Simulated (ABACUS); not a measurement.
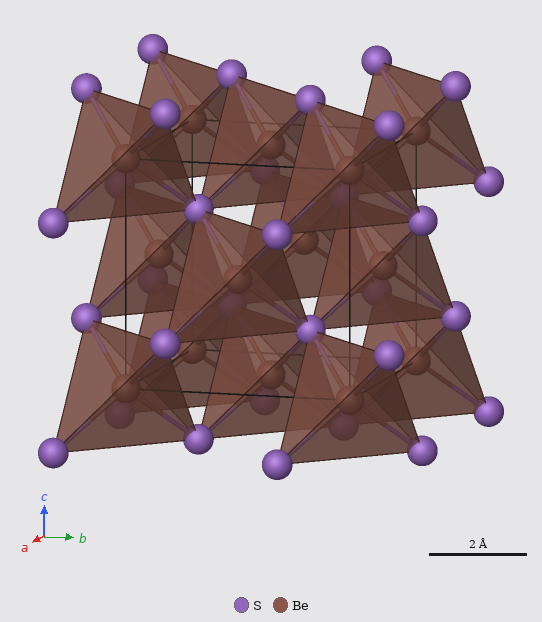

**Figure 1.** The structure (polyhedral view of the cell 4 times as large as that of the calculation, set on its symmetry axes, seen slightly off an axis; polyhedra are completed across the faces of the cell). An atom can appear more than once, as a periodic image.

## BeS: band-structure run (part 1 of 2)

System: BeS (F-43m, 2 atoms in the cell).
Method: Kohn-Sham DFT of a periodic cell, LDA, GBRV ultrasoft 1.5 LDA, no spin polarisation (ABACUS 3.10.1).

The structure derives from an entry of the Crystallography Open Database.

## Output
```
ABACUS v3.10.1

               Atomic-orbital Based Ab-initio Computation at UStc

 ------------------------------------------------------------------------------------

 READING GENERAL INFORMATION
                           global_out_dir = OUT.BeS/
                           global_in_card = INPUT
                               pseudo_dir = ./
                              orbital_dir =
                                    DSIZE = 4
                                    GSIZE = 1

 READING UNITCELL INFORMATION
                                    ntype = 2
                  lattice constant (Bohr) = 1.88973
              lattice constant (Angstrom) = 1

 READING ATOM TYPE 1
                               atom label = S
                      L=0, number of zeta = 1
                      L=1, number of zeta = 1
                      L=2, number of zeta = 1
             number of atom for this type = 1

 READING ATOM TYPE 2
                               atom label = Be
                      L=0, number of zeta = 1
                      L=1, number of zeta = 1
                      L=2, number of zeta = 1
             number of atom for this type = 1

                        TOTAL ATOM NUMBER = 2
DIRECT COORDINATES
    atom                   x                   y                   z     mag                  vx                  vy                  vz
taud_S1            0.7500000000        0.7500000000        0.7500000000  0.0000        0.0000000000        0.0000000000        0.0000000000
taud_Be1            0.0000000000        0.0000000000        0.0000000000  0.0000        0.0000000000        0.0000000000        0.0000000000

                          Volume (Bohr^3) = 192.469
                             Volume (A^3) = 28.521

 Lattice vectors: (Cartesian coordinate: in unit of a_0)
                   +0              +2.425              +2.425
               +2.425                  +0              +2.425
               +2.425              +2.425                  +0
 Reciprocal vectors: (Cartesian coordinate: in unit of 2 pi/a_0)
            -0.206186           +0.206186           +0.206186
            +0.206186           -0.206186           +0.206186
            +0.206186           +0.206186           -0.206186
 The esolver type has been set to : ksdft_pw

                PAO radial cut off (Bohr) = 10

 Read in pseudopotential file is s_lda_v1.4.uspp.F.UPF
                     pseudopotential type = US
          exchange-correlation functional = PZ
                 nonlocal core correction = 1
                        valence electrons = 6
                                     lmax = 2
                           number of zeta = 2
                     number of projectors = 6
                           L of projector = 0
                           L of projector = 0
                           L of projector = 1
                           L of projector = 1
                           L of projector = 2
                           L of projector = 2
                PAO radial cut off (Bohr) = 10

 Read in pseudopotential file is be_lda_v1.4.uspp.F.UPF
                     pseudopotential type = US
          exchange-correlation functional = PZ
                 nonlocal core correction = 0
                        valence electrons = 4
                                     lmax = 2
                           number of zeta = 3
                     number of projectors = 6
                           L of projector = 0
                           L of projector = 0
                           L of projector = 0
                           L of projector = 1
                           L of projector = 1
                           L of projector = 2
     initial pseudo atomic orbital number = 9

 SETUP THE ELECTRONS NUMBER
             electron number of element S = 6
       total electron number of element S = 6
            electron number of element Be = 4
      total electron number of element Be = 4
            AUTOSET number of electrons:  = 10
                           occupied bands = 5
                                   NBANDS = 15
                                   NLOCAL = 18

%%%%%%%%%%%%%%%%%%%%%%%%%%%%%%%%%%%%%%%%%%%%%%%%%%%%%%%%%%%%%%%%%%%%%%%%%%%%%%%%%%%%%%%%%%%%%%%%%%%%%%%%%%
 Warning: the number of valence electrons in pseudopotential > 2 for Be: [He] 2s2
 Pseudopotentials with additional electrons can yield (more) accurate outcomes, but may be less efficient.
 If you're confident that your chosen pseudopotential is appropriate, you can safely ignore this warning.
%%%%%%%%%%%%%%%%%%%%%%%%%%%%%%%%%%%%%%%%%%%%%%%%%%%%%%%%%%%%%%%%%%%%%%%%%%%%%%%%%%%%%%%%%%%%%%%%%%%%%%%%%%

 SETUP THE PLANE WAVE BASIS
 energy cutoff for charge/potential (unit:Ry) = 160
            fft grid for charge/potential = [ 27, 27, 27 ]
                        fft grid division = [ 1, 1, 1 ]
        big fft grid for charge/potential = [ 40, 40, 40 ]
                                     nbxx = 64000
                                     nrxx = 19683

 SETUP PLANE WAVES FOR CHARGE/POTENTIAL
                    number of plane waves = 6615
                         number of sticks = 463

 PARALLEL PW FOR CHARGE/POTENTIAL
     PROC   COLUMNS(POT)             PW
        1            463           6615
 --------------- sum -------------------
        1            463           6615
                            number of |g| = 117
                                  max |g| = 14.4542
                                  min |g| = 0

 energy cutoff for dense charge/potential (unit:Ry) = 320
      fft grid for dense charge/potential = [ 40, 40, 40 ]
                                     nrxx = 64000

 SETUP PLANE WAVES FOR dense CHARGE/POTENTIAL
                    number of plane waves = 18643
                         number of sticks = 925

 PARALLEL PW FOR dense CHARGE/POTENTIAL
     PROC   COLUMNS(POT)             PW
        1            925          18643
 --------------- sum -------------------
        1            925          18643
                            number of |g| = 229
                                  max |g| = 28.9085
                                  min |g| = 0

----------- Double Check Mixing Parameters Begin ------------
mixing_type: broyden
mixing_beta: 0.7
mixing_gg0: 1
mixing_gg0_min: 0.1
mixing_ndim: 8
----------- Double Check Mixing Parameters End ------------

 LATTICE VECTORS: (CARTESIAN COORDINATE: IN UNIT OF A0)
                   +0              +2.425              +2.425
               +2.425                  +0              +2.425
               +2.425              +2.425                  +0
                       right hand lattice = 1
                                   NORM_A = 3.42947
                                   NORM_B = 3.42947
                                   NORM_C = 3.42947
                           ALPHA (DEGREE) = 60
                           BETA  (DEGREE) = 60
                           GAMMA (DEGREE) = 60

 The lattice vectors have been changed (STRU_SIMPLE.cif)

(for optimal symmetric configuration:)
                             BRAVAIS TYPE = 3
                     BRAVAIS LATTICE NAME = 03. Cubic F (face-centered)
                                    ibrav = 3
                                    IBRAV = 3
                                  BRAVAIS = FACE CENTERED CUBIC
                       LATTICE CONSTANT A = 4.85
Original cell was already a primitive cell.
                        ROTATION MATRICES = 48
              PURE POINT GROUP OPERATIONS = 24
                   SPACE GROUP OPERATIONS = 24
                                       C2 = 3
                                       C3 = 8
                                       C4 = 0
                                       C6 = 0
                                       S1 = 6
                                       S3 = 0
                                       S4 = 6
                                       S6 = 0
                              POINT GROUP = T_d
                                       C2 = 3
                                       C3 = 8
                                       C4 = 0
                                       C6 = 0
                                       S1 = 6
                                       S3 = 0
                                       S4 = 6
                                       S6 = 0
               POINT GROUP IN SPACE GROUP = T_d

 SETUP K-POINTS
                                    nspin = 1
                   Input type of k points = Monkhorst-Pack(Gamma)
                                   nkstot = 343
                       right hand lattice = 1
(for reciprocal lattice: )
                             BRAVAIS TYPE = 2
                     BRAVAIS LATTICE NAME = 02. Cubic I (body-centered)
                                    ibrav = 2
                       right hand lattice = 1
(for k-lattice: )
                             BRAVAIS TYPE = 2
                     BRAVAIS LATTICE NAME = 02. Cubic I (body-centered)
                                    ibrav = 2
                       right hand lattice = 1
                        ROTATION MATRICES = 48
                               nkstot_ibz = 20
K-POINTS REDUCTION ACCORDING TO SYMMETRY
     IBZ    DIRECT_X    DIRECT_Y    DIRECT_Z  WEIGHT  ibz2bz
       1  0.00000000  0.00000000  0.00000000  0.0029       0
       2  0.14285714  0.14285714  0.14285714  0.0233       1
       3  0.28571429  0.28571429  0.28571429  0.0233       2
       4  0.42857143  0.42857143  0.42857143  0.0233       3
       5  0.14285714  0.14285714  0.00000000  0.0175       8
       6  0.28571429  0.14285714  0.28571429  0.0700       9
       7  0.42857143  0.28571429  0.42857143  0.0700      10
       8 -0.42857143  0.42857143  0.42857143  0.0700      11
       9  0.42857143  0.28571429  0.28571429  0.0700      12
      10  0.28571429  0.14285714  0.14285714  0.0350      13
      11  0.28571429  0.28571429  0.00000000  0.0175      16
      12  0.42857143  0.42857143  0.14285714  0.0700      17
      13 -0.28571429  0.42857143  0.42857143  0.0700      18
      14 -0.42857143  0.28571429  0.28571429  0.0350      19
      15  0.42857143  0.42857143  0.00000000  0.0175      24
      16 -0.14285714  0.42857143  0.42857143  0.0350      25
      17  0.42857143  0.28571429  0.14285714  0.0700      66
      18 -0.42857143  0.42857143  0.28571429  0.1399      67
      19 -0.42857143  0.42857143  0.14285714  0.0700      74
      20 -0.28571429  0.42857143  0.28571429  0.0700      75

                               nkstot now = 20
[... K-POINTS DIRECT COORDINATES: 20 rows ...]

           k-point number in this process = 5
       minimum distributed K point number = 5
[... stars of the k points ...]

[... K-POINTS CARTESIAN COORDINATES: 5 rows ...]

[... K-POINTS DIRECT COORDINATES: 5 rows ...]

 SETUP PLANE WAVES FOR WAVE FUNCTIONS
     energy cutoff for wavefunc (unit:Ry) = 40
              fft grid for wave functions = [ 27, 27, 27 ]
                    number of plane waves = 1037
                         number of sticks = 139

 PARALLEL PW FOR WAVE FUNCTIONS
     PROC   COLUMNS(POT)             PW
        1            139           1037
 --------------- sum -------------------
        1            139           1037

 SETUP NONLOCAL PSEUDOPOTENTIALS IN PLANE WAVE BASIS
 S non-local projectors:
 projector 1 L=0
 projector 2 L=0
 projector 3 L=1
 projector 4 L=1
 projector 5 L=2
 projector 6 L=2
 Be non-local projectors:
 projector 1 L=0
 projector 2 L=0
 projector 3 L=0
 projector 4 L=1
 projector 5 L=1
 projector 6 L=2
      TOTAL NUMBER OF NONLOCAL PROJECTORS = 32

 Init Non-Local PseudoPotential table :
 Init Non-Local-Pseudopotential done.

                                     npwx = 869

 Make real space PAO into reciprocal space.
       max mesh points in Pseudopotential = 725
     dq(describe PAO in reciprocal space) = 0.01
                                    max q = 763

 number of pseudo atomic orbitals for S is 2
WARNING: norm of atomic wavefunction # 2 of atomic type S is 0.999996, renormalized

 number of pseudo atomic orbitals for Be is 3
WARNING: norm of atomic wavefunction # 2 of atomic type Be is 0.999961, renormalized
WARNING: norm of atomic wavefunction # 3 of atomic type Be is 0.998724, renormalized

 -------------------------------------------
 SELF-CONSISTENT
 -------------------------------------------
                                 init_chg = atomic

 PW ALGORITHM --------------- ION=   1  ELEC=   1--------------------------------

 Notice: Threshold on eigenvalues was too large.
 hsover_error=0.1 > DRHO=0.0453099
 Origin diag ethr = 0.01
 New diag ethr = 0.000453099

 Density error is 0.0454193988375
                          Error Threshold = 0.00045309869472
```

Launch command: `OMP_NUM_THREADS=1 mpirun -np 4 abacus > log`.
